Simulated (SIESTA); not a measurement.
# AlAs: 7 runs along one coordinate

System: AlAs (2 atoms in the cell).
Method: Kohn-Sham DFT of a periodic cell, PBE, PseudoDojo 0.4 standard, converted to PSML, no spin polarisation (SIESTA 5.4.2).

The 7 runs differ only in the geometry, by an even scaling of the cell at fixed fractional positions. The structure derives from an entry of the Crystallography Open Database.

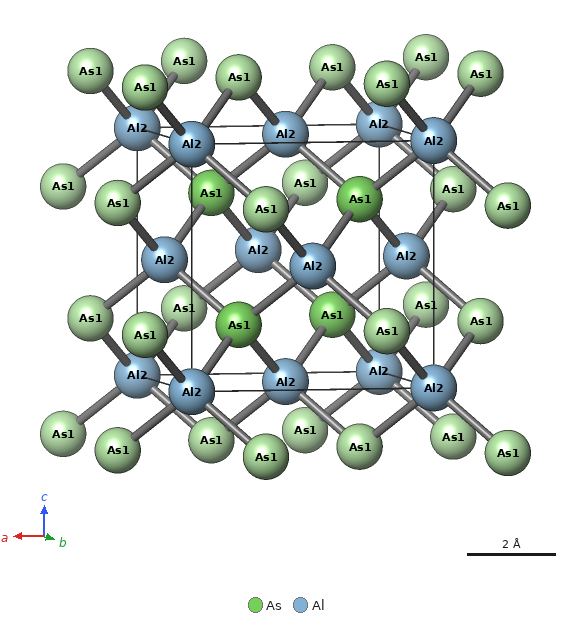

Figure 1. The structure of run 4 (ball-and-stick view of the cell 4 times as large as that of the calculation, set on its symmetry axes, seen at an oblique angle; neighbours outside the cell are drawn fainter; atoms are numbered from 1 in the order of the input).

**Input of run 4**
```
SystemName                      AlAs
SystemLabel                     AlAs
NumberOfSpecies                 2
NumberOfAtoms                   2
%block ChemicalSpeciesLabel
  1  33 As
  2  13 Al
%endblock ChemicalSpeciesLabel

UseStructFile                   true

%block kgrid.MonkhorstPack
    8   0   0  0.0
    0   8   0  0.0
    0   0   8  0.0
%endblock kgrid.MonkhorstPack
XC.Functional                   GGA
XC.Authors                      PBE
PAO.BasisSize                   DZP
PAO.EnergyShift                 0.003 Ry
Mesh.Cutoff                     500 Ry
OccupationFunction              FD
ElectronicTemperature           0.05 eV
MaxSCFIterations                120
SCF.MustConverge                false
SCF.Mixer.Method                Pulay
SCF.Mixer.Weight                0.25
SCF.Mixer.History               8
SCF.DM.Tolerance                5.0e-05
SCF.H.Tolerance                 1.0e-03 eV
WriteForces                     true
Charge.Mulliken                 end
Charge.Hirshfeld                end
Charge.Voronoi                  end
SaveRho                         true
SaveElectrostaticPotential      true
%block PAO.Basis
  As 4
  n=4 0 2
    5.512 0.000
  n=4 1 2
    7.356 0.000
  n=3 2 2
    2.890 0.000
  n=4 2 1
    7.356
%endblock PAO.Basis
```

**File AlAs.STRUCT_IN of run 4**
```
   0.0000000000     2.8304000000     2.8304000000
   2.8304000000     0.0000000000     2.8304000000
   2.8304000000     2.8304000000     0.0000000000
2
1  33    0.7500000000     0.7500000000     0.7500000000
2  13    0.0000000000     0.0000000000     0.0000000000
```

Command:
```bash
siesta < AlAs.fdf > AlAs.out 2>&1
```

Run 5 has the same physical settings and fractional positions; its lattice vectors (Å) are:
```
   0.000000    2.849145    2.849145
   2.849145    0.000000    2.849145
   2.849145    2.849145    0.000000
```

**Results, with one run withheld**

```tsv
run	volume per atom (Å³)	free energy per atom, from the lowest run given (meV)	pressure (GPa)	gap on the mesh (eV)
1	21.314	63.70	9.28	1.48
2	21.768	40.53	7.12	1.51
3	22.221	23.12	5.23	1.54
4	22.675	10.87	3.50	1.57
5	23.128	?	?	?
6	23.582	0.00	0.47	1.63
7	24.035	0.66	−0.86	1.65
```

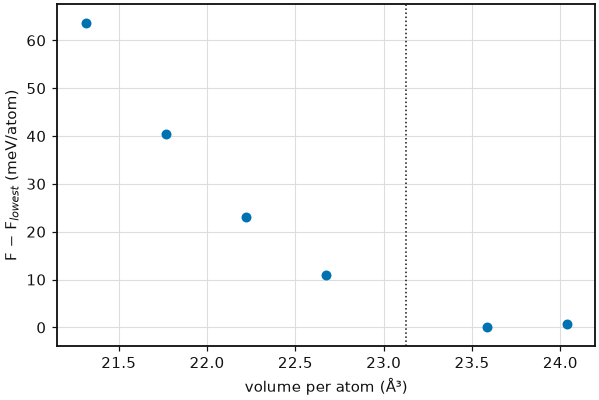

Figure 2. Free energy per atom of the runs given; the dotted line marks run 5.

Fit the runs given and predict run 5.

A cubic polynomial in V^(−2/3) (the Birch–Murnaghan form), fitted to the 6 runs given, misses them by at most 0.02 meV per atom. With x = V^(−2/3) − 0.12523 Å⁻², it reads F = 13.369 + 6548.6 x + 7.8911e+05 x² − 4.5708e+05 x³ (meV per atom). At run 5 it gives 3.30 meV per atom, and the run itself gives 3.28. The slope of the fit gives a pressure −dF/dV of 1.89 GPa there, and the run prints 1.88 GPa. The fit has its minimum at 23.731 Å³ per atom, where V d²F/dV² gives 69.9 GPa: the bulk modulus at this level, since symmetry fixes the shape and the positions. The gap on the mesh goes, without turning, from 1.48 eV in run 1 to 1.65 eV in run 7; run 5 has 1.60 eV. These are gaps of this functional on this mesh, which can miss the band edges; they aren't the measured gap.

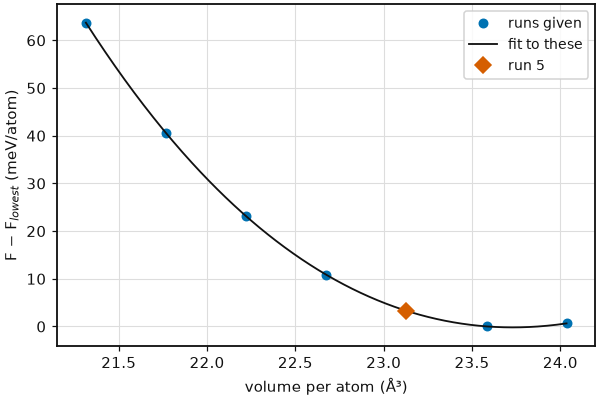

Figure 3. The fit and the withheld run.

**Some lines of the output (run 5)**
```
[...]
outcell: Cell volume (Ang**3)        :     46.2566
stepf: Fermi-Dirac step function
siesta: Etot    =     -2949.699623
siesta: FreeEng =     -2949.699623
        iscf     Eharris(eV)        E_KS(eV)     FreeEng(eV)     dDmax    Ef(eV) dHmax(eV)
siesta: E_KS(eV) =            -2949.7738
siesta: E_KS - E_eggbox =     -2949.7738
siesta: Etot    =     -2949.773765
siesta: FreeEng =     -2949.773765
siesta:         Fermi =      -4.842495
siesta: Cell volume =         46.256590 Ang**3
    Orbital volume contribution        =           2.752012 eV
```

Notes: Points of doubt noted for this run: mulliken charges of long orbitals. With a small basis of atomic orbitals these values can differ much from converged plane-wave results.

Cost: 7 timed runs behind this (PBE single point; inputs of 2 atoms) took 2.2 to 3.1 min of wall time each (median 2.5 min), on one thread of Intel Xeon at 2.5 GHz (Skylake/Cascade Lake). The hosts were shared, so the times are rough.
